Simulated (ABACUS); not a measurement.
# Ag (Fm-3m) in ABACUS: equation of state

How stiff is Ag in PBEsol, and what volume does it want? The cell is scaled to several volumes.

Everything below comes from runs of ABACUS 3.10.1. Logs are shortened: lines on timing, memory, paths and dates and some standing lists are left out, and cuts for length are marked.

**1. The structure**

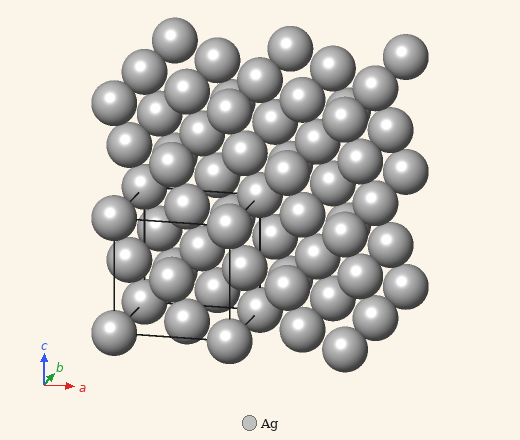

The structure, seen slightly off an axis (silver light grey).

**2. Equation of state, PBEsol, 16.03 Å³/atom (volume scaled by 0.94)**

The input, INPUT:

```
INPUT_PARAMETERS
suffix              Ag
calculation         scf
basis_type          pw
pseudo_dir          ./
symmetry            1
dft_functional      pbesol
ecutwfc             82
pseudo_rcut         7
nspin               1
nbands              14
ks_solver           dav
smearing_method     fd
smearing_sigma      0.00367493
scf_thr             1e-08
scf_nmax            100
mixing_type         broyden
mixing_beta         0.7
cal_force           1
cal_stress          1
kpar                4
```

The input, STRU:

```
ATOMIC_SPECIES
Ag 107.8682 Ag.upf

LATTICE_CONSTANT
1.8897261246

LATTICE_VECTORS
0.0000000000 2.0010495236 2.0010495236
2.0010495236 0.0000000000 2.0010495236
2.0010495236 2.0010495236 0.0000000000

ATOMIC_POSITIONS
Direct

Ag
0.0
1
0.0000000000 0.0000000000 0.0000000000 1 1 1
```

The input, KPT:

```
K_POINTS
0
Gamma
11 11 11 0 0 0
```

Potentials or basis: PseudoDojo NC SR 0.4.1 PBEsol standard, plane waves.

The run is started by

```bash
OMP_NUM_THREADS=1 mpirun -np 4 abacus > log
```

running log:

```text
ABACUS v3.10.1

               Atomic-orbital Based Ab-initio Computation at UStc

 ------------------------------------------------------------------------------------

 READING GENERAL INFORMATION
                           global_out_dir = OUT.Ag/
                           global_in_card = INPUT
                               pseudo_dir = ./
                              orbital_dir =
                                    DSIZE = 4
                                    GSIZE = 1

 READING UNITCELL INFORMATION
                                    ntype = 1
                  lattice constant (Bohr) = 1.88973
              lattice constant (Angstrom) = 1

 READING ATOM TYPE 1
                               atom label = Ag
                      L=0, number of zeta = 1
                      L=1, number of zeta = 1
                      L=2, number of zeta = 1
             number of atom for this type = 1

                        TOTAL ATOM NUMBER = 1
DIRECT COORDINATES
    atom                   x                   y                   z     mag                  vx                  vy                  vz
taud_Ag1            0.0000000000        0.0000000000        0.0000000000  0.0000        0.0000000000        0.0000000000        0.0000000000

                          Volume (Bohr^3) = 108.143
                             Volume (A^3) = 16.0252

 Lattice vectors: (Cartesian coordinate: in unit of a_0)
                   +0            +2.00105            +2.00105
             +2.00105                  +0            +2.00105
             +2.00105            +2.00105                  +0
 Reciprocal vectors: (Cartesian coordinate: in unit of 2 pi/a_0)
            -0.249869           +0.249869           +0.249869
            +0.249869           -0.249869           +0.249869
            +0.249869           +0.249869           -0.249869
 The esolver type has been set to : ksdft_pw

                PAO radial cut off (Bohr) = 7

 Read in pseudopotential file is Ag.upf
                     pseudopotential type = NC
          exchange-correlation functional = PBESOL
                 nonlocal core correction = 1
                        valence electrons = 19
                                     lmax = 2
                           number of zeta = 4
                     number of projectors = 6
                           L of projector = 0
                           L of projector = 0
                           L of projector = 1
                           L of projector = 1
                           L of projector = 2
                           L of projector = 2
     initial pseudo atomic orbital number = 10

 SETUP THE ELECTRONS NUMBER
            electron number of element Ag = 19
      total electron number of element Ag = 19
            AUTOSET number of electrons:  = 19
                           occupied bands = 10
                                   NBANDS = 14
                                   NLOCAL = 9

%%%%%%%%%%%%%%%%%%%%%%%%%%%%%%%%%%%%%%%%%%%%%%%%%%%%%%%%%%%%%%%%%%%%%%%%%%%%%%%%%%%%%%%%%%%%%%%%%%%%%%%%%%
 Warning: the number of valence electrons in pseudopotential > 11 for Ag: [Kr] 4d10 5s1
 Pseudopotentials with additional electrons can yield (more) accurate outcomes, but may be less efficient.
 If you're confident that your chosen pseudopotential is appropriate, you can safely ignore this warning.
%%%%%%%%%%%%%%%%%%%%%%%%%%%%%%%%%%%%%%%%%%%%%%%%%%%%%%%%%%%%%%%%%%%%%%%%%%%%%%%%%%%%%%%%%%%%%%%%%%%%%%%%%%

 SETUP THE PLANE WAVE BASIS
 energy cutoff for charge/potential (unit:Ry) = 328
            fft grid for charge/potential = [ 32, 32, 32 ]
                        fft grid division = [ 1, 1, 1 ]
        big fft grid for charge/potential = [ 32, 32, 32 ]
                                     nbxx = 32768
                                     nrxx = 32768

 SETUP PLANE WAVES FOR CHARGE/POTENTIAL
                    number of plane waves = 10969
                         number of sticks = 649

 PARALLEL PW FOR CHARGE/POTENTIAL
     PROC   COLUMNS(POT)             PW
        1            649          10969
 --------------- sum -------------------
        1            649          10969
                            number of |g| = 161
                                  max |g| = 29.6564
                                  min |g| = 0

----------- Double Check Mixing Parameters Begin ------------
mixing_type: broyden
mixing_beta: 0.7
mixing_gg0: 1
mixing_gg0_min: 0.1
mixing_ndim: 8
----------- Double Check Mixing Parameters End ------------

 LATTICE VECTORS: (CARTESIAN COORDINATE: IN UNIT OF A0)
                   +0            +2.00105            +2.00105
             +2.00105                  +0            +2.00105
             +2.00105            +2.00105                  +0
                       right hand lattice = 1
                                   NORM_A = 2.82991
                                   NORM_B = 2.82991
                                   NORM_C = 2.82991
                           ALPHA (DEGREE) = 60
                           BETA  (DEGREE) = 60
                           GAMMA (DEGREE) = 60

 The lattice vectors have been changed (STRU_SIMPLE.cif)

(for optimal symmetric configuration:)
                             BRAVAIS TYPE = 3
                     BRAVAIS LATTICE NAME = 03. Cubic F (face-centered)
                                    ibrav = 3
                                    IBRAV = 3
                                  BRAVAIS = FACE CENTERED CUBIC
                       LATTICE CONSTANT A = 4.0021
Original cell was already a primitive cell.
                        ROTATION MATRICES = 48
              PURE POINT GROUP OPERATIONS = 48
                   SPACE GROUP OPERATIONS = 48
                              POINT GROUP = O_h
               POINT GROUP IN SPACE GROUP = O_h

 SETUP K-POINTS
                                    nspin = 1
                   Input type of k points = Monkhorst-Pack(Gamma)
                                   nkstot = 1331
                       right hand lattice = 1
(for reciprocal lattice: )
                             BRAVAIS TYPE = 2
                     BRAVAIS LATTICE NAME = 02. Cubic I (body-centered)
                                    ibrav = 2
                       right hand lattice = 1
(for k-lattice: )
                             BRAVAIS TYPE = 2
                     BRAVAIS LATTICE NAME = 02. Cubic I (body-centered)
                                    ibrav = 2
                       right hand lattice = 1
                        ROTATION MATRICES = 48
                               nkstot_ibz = 56
K-POINTS REDUCTION ACCORDING TO SYMMETRY
     IBZ    DIRECT_X    DIRECT_Y    DIRECT_Z  WEIGHT  ibz2bz
       1  0.00000000  0.00000000  0.00000000  0.0008       0
       2  0.09090909  0.09090909  0.09090909  0.0060       1
       3  0.18181818  0.18181818  0.18181818  0.0060       2
       4  0.27272727  0.27272727  0.27272727  0.0060       3
       5  0.36363636  0.36363636  0.36363636  0.0060       4
       6  0.45454545  0.45454545  0.45454545  0.0060       5
[... 22 lines left out ...]
      29 -0.36363636  0.36363636  0.36363636  0.0180      40
      30 -0.45454545  0.27272727  0.27272727  0.0090      41
[... 26 further k points ...]

                               nkstot now = 56
[... K-POINTS DIRECT COORDINATES: 56 rows ...]

           k-point number in this process = 14
       minimum distributed K point number = 14
[... stars of the k points ...]

[... K-POINTS CARTESIAN COORDINATES: 14 rows ...]

[... K-POINTS DIRECT COORDINATES: 14 rows ...]

 SETUP PLANE WAVES FOR WAVE FUNCTIONS
     energy cutoff for wavefunc (unit:Ry) = 82
              fft grid for wave functions = [ 32, 32, 32 ]
                    number of plane waves = 1989
                         number of sticks = 211

 PARALLEL PW FOR WAVE FUNCTIONS
     PROC   COLUMNS(POT)             PW
        1            211           1989
 --------------- sum -------------------
        1            211           1989

 SETUP NONLOCAL PSEUDOPOTENTIALS IN PLANE WAVE BASIS
 Ag non-local projectors:
 projector 1 L=0
 projector 2 L=0
 projector 3 L=1
 projector 4 L=1
 projector 5 L=2
 projector 6 L=2
      TOTAL NUMBER OF NONLOCAL PROJECTORS = 18

 Init Non-Local PseudoPotential table :
 Init Non-Local-Pseudopotential done.

                                     npwx = 1375

 Make real space PAO into reciprocal space.
       max mesh points in Pseudopotential = 701
     dq(describe PAO in reciprocal space) = 0.01
                                    max q = 1091

 number of pseudo atomic orbitals for Ag is 4
WARNING: norm of atomic wavefunction # 3 of atomic type Ag is 0.999966, renormalized
WARNING: norm of atomic wavefunction # 4 of atomic type Ag is 0.994543, renormalized

 -------------------------------------------
 SELF-CONSISTENT
 -------------------------------------------
                                 init_chg = atomic

 PW ALGORITHM --------------- ION=   1  ELEC=   1--------------------------------
 Notice: Threshold on eigenvalues was too large.
 hsover_error=0.19 > DRHO=0.0828609
 Origin diag ethr = 0.01
 New diag ethr = 0.00043611

 Density error is 0.0838904864705
                          Error Threshold = 0.000436110221935
----------------------------------------------------------
     Energy           Rydberg                 eV
----------------------------------------------------------
 E_KohnSham     -309.7637221319      -4214.5516546828
 E_Harris       -313.8350881548      -4269.9454312375
 E_Fermi        1.4185445167         19.3002882933
----------------------------------------------------------
[... 51 lines left out ...]
 Density error is 8.91076669173e-09
                          Error Threshold = 2.9709368024e-09
----------------------------------------------------------
     Energy           Rydberg                 eV
----------------------------------------------------------
 E_KohnSham     -309.7962834937      -4214.9946747377
 E_KS(sigma->0) -309.7962169544      -4214.9937694238
 E_Harris       -309.7957136067      -4214.9869210269
 E_band         -15.5430505403       -211.4740516498
 E_one_elec     -112.9859817462      -1537.2531458716
 E_Hartree      68.0824274854        926.3089474726
 E_xc           -46.0424819720       -626.4401048818
 E_Ewald        -218.8501141822      -2977.6085608290
 E_entropy(-TS) -0.0001330786        -0.0018106278
 E_descf        0.0000000000         0.0000000000
 E_exx          0.0000000000         0.0000000000
 E_Fermi        1.3867258776         18.8673734995
----------------------------------------------------------

 charge density convergence is achieved
 final etot is -4214.9946747 eV
 EFERMI = 18.8673735 eV

 STATE ENERGY(eV) AND OCCUPATIONS    NSPIN == 1
 1/14 kpoint (Cartesian) = 0.0000 0.0000 0.0000 (1363 pws)
       1       -73.3553     0.00150263
       2       -36.7437     0.00150263
       3       -36.7437     0.00150263
       4       -36.7437     0.00150263
       5        10.3854     0.00150263
       6        13.7061     0.00150263
       7        13.7061     0.00150263
       8        13.7061     0.00150263
       9        14.8791     0.00150263
      10        14.8791     0.00150263
      11        34.9863        0.00000
      12        38.8883        0.00000
      13        38.8883        0.00000
      14        38.8883        0.00000
[... 65 lines left out ...]
 6/14 kpoint (Cartesian) = 0.11358 0.11358 0.11358 (1365 pws)
       1       -73.3321      0.0120210
       2       -36.9496      0.0120210
       3       -36.7746      0.0120210
       4       -36.7746      0.0120210
       5        11.9158      0.0120210
       6        13.6930      0.0120210
       7        13.6930      0.0120210
       8        15.7356      0.0120210
       9        15.7356      0.0120210
      10        17.6427      0.0120210
      11        23.1687    5.24078e-40
      12        34.2584        0.00000
      13        37.3583        0.00000
      14        37.3583        0.00000

[... levels at 8 further k points ...]

------------------------------------------------------------------------------------------
 TOTAL-FORCE (eV/Angstrom)
------------------------------------------------------------------------------------------
                       Ag1         0.0000000000         0.0000000000         0.0000000000
------------------------------------------------------------------------------------------

----------------------------------------------------------------
 TOTAL-STRESS (KBAR)
----------------------------------------------------------------
        47.1952383910        -0.0000000000        -0.0000000000
        -0.0000000000        47.1952383910         0.0000000000
        -0.0000000000         0.0000000000        47.1952383910
----------------------------------------------------------------
 TOTAL-PRESSURE: 47.195238 KBAR

 --------------------------------------------
 !FINAL_ETOT_IS -4214.9946747376607163 eV
 --------------------------------------------
```

Wall time 3.4 s (4 MPI ranks of Intel Xeon Platinum 8259CL at 2.50GHz (Skylake/Cascade Lake), shared host); peak memory 0.24 GiB.

Results:

```
Free energy            : -4214.9947 eV
Pressure               : 4.7 GPa
Band gap on the k mesh : none (metal or under the smearing width)
```

**3. Equation of state, PBEsol, 16.37 Å³/atom (volume scaled by 0.96)**

INPUT is that of step 2.

The input, STRU:

```
ATOMIC_SPECIES
Ag 107.8682 Ag.upf

LATTICE_CONSTANT
1.8897261246

LATTICE_VECTORS
0.0000000000 2.0151418859 2.0151418859
2.0151418859 0.0000000000 2.0151418859
2.0151418859 2.0151418859 0.0000000000

ATOMIC_POSITIONS
Direct

Ag
0.0
1
0.0000000000 0.0000000000 0.0000000000 1 1 1
```

KPT is that of step 2.

Potentials or basis: PseudoDojo NC SR 0.4.1 PBEsol standard, plane waves.

The run is started by

```bash
OMP_NUM_THREADS=1 mpirun -np 4 abacus > log
```

Wall time 3 s (4 MPI ranks of Intel Xeon Platinum 8259CL at 2.50GHz (Skylake/Cascade Lake), shared host); peak memory 0.24 GiB.

The run converged. Its results:

```yaml
Free_energy: -4215.0017 eV
Pressure: 1.8 GPa
Band_gap_on_the_k_mesh: none (metal or under the smearing width)
```

**4. Equation of state, PBEsol, 16.71 Å³/atom (volume scaled by 0.98)**

INPUT is that of step 3.

The input, STRU:

```
ATOMIC_SPECIES
Ag 107.8682 Ag.upf

LATTICE_CONSTANT
1.8897261246

LATTICE_VECTORS
0.0000000000 2.0290398554 2.0290398554
2.0290398554 0.0000000000 2.0290398554
2.0290398554 2.0290398554 0.0000000000

ATOMIC_POSITIONS
Direct

Ag
0.0
1
0.0000000000 0.0000000000 0.0000000000 1 1 1
```

KPT is that of step 3.

The run is started by

```bash
OMP_NUM_THREADS=1 mpirun -np 4 abacus > log
```

It took 3.4 s on 4 MPI ranks of Intel Xeon Platinum 8259CL at 2.50GHz (Skylake/Cascade Lake), shared host; peak memory 0.24 GiB.

The run converged. Its results:

```yaml
Free_energy: -4215.0029 eV
Pressure: -0.9 GPa
Band_gap_on_the_k_mesh: none (metal or under the smearing width)
```

**5. Equation of state, PBEsol, 17.05 Å³/atom**

INPUT is that of step 4.

The input, STRU:

```
ATOMIC_SPECIES
Ag 107.8682 Ag.upf

LATTICE_CONSTANT
1.8897261246

LATTICE_VECTORS
0.0000000000 2.0427500000 2.0427500000
2.0427500000 0.0000000000 2.0427500000
2.0427500000 2.0427500000 0.0000000000

ATOMIC_POSITIONS
Direct

Ag
0.0
1
0.0000000000 0.0000000000 0.0000000000 1 1 1
```

KPT is that of step 4.

The run is started by

```bash
OMP_NUM_THREADS=1 mpirun -np 4 abacus > log
```

Run time: 3.5 s. Hardware: 4 MPI ranks of Intel Xeon Platinum 8259CL at 2.50GHz (Skylake/Cascade Lake), shared host; peak memory 0.24 GiB.

The run converged. Its results:

| Quantity | Value |
| --- | --- |
| Free energy | -4214.9991 eV |
| Pressure | -3.1 GPa |
| Band gap on the k mesh | none (metal or under the smearing width) |

**6. Equation of state, PBEsol, 17.39 Å³/atom (volume scaled by 1.02)**

INPUT is that of step 5.

The input, STRU:

```
ATOMIC_SPECIES
Ag 107.8682 Ag.upf

LATTICE_CONSTANT
1.8897261246

LATTICE_VECTORS
0.0000000000 2.0562785400 2.0562785400
2.0562785400 0.0000000000 2.0562785400
2.0562785400 2.0562785400 0.0000000000

ATOMIC_POSITIONS
Direct

Ag
0.0
1
0.0000000000 0.0000000000 0.0000000000 1 1 1
```

KPT is that of step 5.

Potentials or basis: PseudoDojo NC SR 0.4.1 PBEsol standard, plane waves.

The run is started by

```bash
OMP_NUM_THREADS=1 mpirun -np 4 abacus > log
```

Wall time 3.7 s (4 MPI ranks of Intel Xeon Platinum 8259CL at 2.50GHz (Skylake/Cascade Lake), shared host); peak memory 0.24 GiB.

Results (log left out):

```
Free energy            : -4214.9908 eV
Pressure               : -5.0 GPa
Band gap on the k mesh : none (metal or under the smearing width)
```

**7. Equation of state, PBEsol, 17.73 Å³/atom (volume scaled by 1.04)**

INPUT is that of step 6.

The input, STRU:

```
ATOMIC_SPECIES
Ag 107.8682 Ag.upf

LATTICE_CONSTANT
1.8897261246

LATTICE_VECTORS
0.0000000000 2.0696313722 2.0696313722
2.0696313722 0.0000000000 2.0696313722
2.0696313722 2.0696313722 0.0000000000

ATOMIC_POSITIONS
Direct

Ag
0.0
1
0.0000000000 0.0000000000 0.0000000000 1 1 1
```

KPT is that of step 6.

The run is started by

```bash
OMP_NUM_THREADS=1 mpirun -np 4 abacus > log
```

It took 3.4 s on 4 MPI ranks of Intel Xeon Platinum 8259CL at 2.50GHz (Skylake/Cascade Lake), shared host; peak memory 0.24 GiB.

Results (log left out):

```yaml
Free_energy: -4214.9788 eV
Pressure: -6.7 GPa
Band_gap_on_the_k_mesh: none (metal or under the smearing width)
```

**8. Equation of state, PBEsol, 18.07 Å³/atom (volume scaled by 1.06)**

INPUT is that of step 7.

The input, STRU:

```
ATOMIC_SPECIES
Ag 107.8682 Ag.upf

LATTICE_CONSTANT
1.8897261246

LATTICE_VECTORS
0.0000000000 2.0828140930 2.0828140930
2.0828140930 0.0000000000 2.0828140930
2.0828140930 2.0828140930 0.0000000000

ATOMIC_POSITIONS
Direct

Ag
0.0
1
0.0000000000 0.0000000000 0.0000000000 1 1 1
```

KPT is that of step 7.

The run is started by

```bash
OMP_NUM_THREADS=1 mpirun -np 4 abacus > log
```

Wall time 7.9 s (4 MPI ranks of Intel Xeon Platinum 8259CL at 2.50GHz (Skylake/Cascade Lake), shared host); peak memory 0.24 GiB.

Results (log left out):

| Quantity | Value |
| --- | --- |
| Free energy | -4214.9635 eV |
| Pressure | -8.1 GPa |
| Band gap on the k mesh | none (metal or under the smearing width) |

**9. Equation of state, PBEsol**

Potentials or basis: PseudoDojo NC SR 0.4.1 PBEsol standard, plane waves.

This step only gathers the single runs of the series.

Results:

- Equilibrium volume: 16.61 Å³/atom
- Bulk modulus: 121 GPa
- Pressure derivative of the bulk modulus: 6.0

Energy against volume, from the lowest point:
```
volume (Å³/atom)  energy (meV/atom)
          16.025               8.27
          16.366               1.22
          16.707               0.00
          17.048               3.86
          17.389              12.11
          17.730              24.17
          18.071              39.46
```

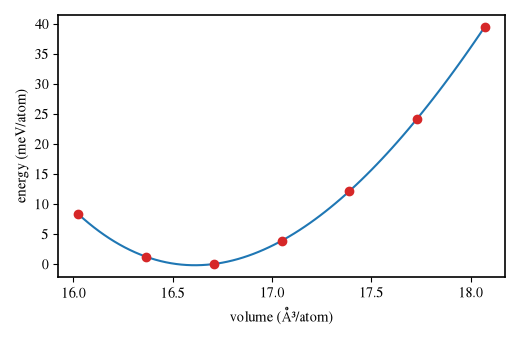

E(V) and its fit.
